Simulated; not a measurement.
```xyz
8
Lattice="5.4701 0.0000 0.0000 0.0000 5.4701 0.0000 0.0000 0.0000 5.4701" Properties=species:S:1:pos:R:3 pbc="T T T"
Si    4.1026    1.3675    1.3675
Si    1.3675    4.1026    1.3675
Si    1.3675    1.3675    4.1026
Si    4.1026    4.1026    4.1026
Si    2.7350    0.0000    0.0000
Si    0.0000    2.7350    0.0000
Si    0.0000    0.0000    2.7350
Si    2.7350    2.7350    2.7350
```

Space group Fd-3m; a structure from a database of computed crystals, not necessarily the ambient phase.

The calculation used an electronic-structure code, DFT PBE, scalar-relativistic, plane waves, PAW.

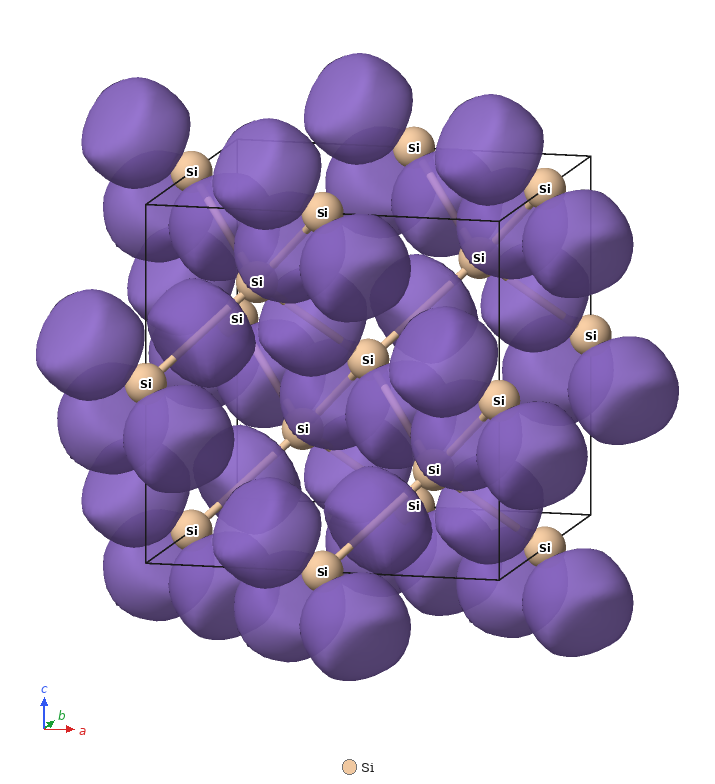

Si. Isosurface of the electron localisation function at 0.7 (purple), seen slightly off an axis. Only the valence region is drawn (cores and ρ < 0.01 e/Å³ removed). Sticks mark near contacts.

In a PAW calculation such maps are meaningful between the atoms, not at the nuclei.

> What do the ELF domains correspond to?

The ELF exceeds this value in 16 regions between bonded Si–Si atoms (shared pairs), counted in one cell of 8 atoms. Any copies at cell faces, edges or corners count once. Along the contacts the grid gives the following. Si–Si (2.37 Å): the ELF peaks at about 0.95 between the atoms (a covalent bond).

Cost: the PBE cell relaxation behind this (2 atoms in its input) took 0.94 s of wall time on 8 threads of Arm Neoverse V1, with a peak memory of 0.3 GiB. The command was `dft run input.yaml --threads 8 --pin off --max-ram 16384MiB --backend cpu --events-out ev --progress --plain --runs-dir out`. The host was shared, and the program was a development build.
